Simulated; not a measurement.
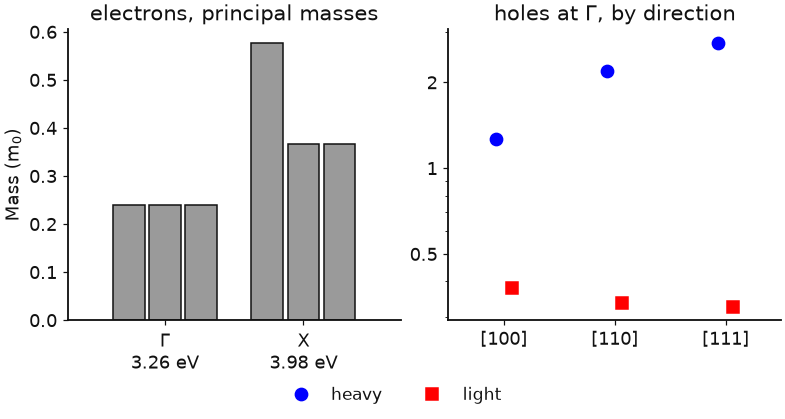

Effective masses at the band extrema of rocksalt NaI, space group Fm-3m (No. 225), 2 atoms in the primitive cell, in a cell relaxed beforehand (cubic a = 6.262 Å), in units of the free-electron mass, from finite differences of the levels. Left, the three principal masses of each conduction valley, with its energy above the valence top; right, the masses of the bands that meet at the valence top. Each mass comes from the mean inverse mass of a pair of spin states, which spin-orbit coupling splits away from the extremum where the crystal has no centre of inversion.

Method: LDA, built-in PAW set, spin-orbit coupling, no magnetisation, 6×6×6 k mesh, 420 eV cutoff, fixed occupations.

Q: What are the masses of the lowest valley?

A: It lies at Γ, 3.26 eV above the valence top, and is isotropic with m* = 0.239.

Q: How do the hole masses depend on direction?

A: Along [100] 1.26 and 0.379; along [110] 2.19 and 0.336; along [111] 2.75 and 0.326. In the Luttinger form that is γ1 = 1.72, γ2 = 0.46 and γ3 = 0.68.

Not shown: a further valence band at Γ, 1.148 eV under the top.

```
valley  energy (eV)  valleys     m1     m2     m3
     Γ         3.26        1  0.239  0.239  0.239
     X         3.98        3  0.576  0.367  0.367
```

The PAW data sets were made with another functional. LDA, GGA and most meta-GGA functionals understate gaps. An understated gap makes light masses too light.

Run time: the run behind this (2 atoms in its input) took 24 s (wall time) on one thread of Arm Neoverse V2, with a peak memory of 0.38 GiB. Launch command: `dft run input.yaml --threads 1 --pin off --max-ram 3072MiB --backend cpu --events-out ev --progress --plain --runs-dir out`. The host was shared, and the program was a development build.
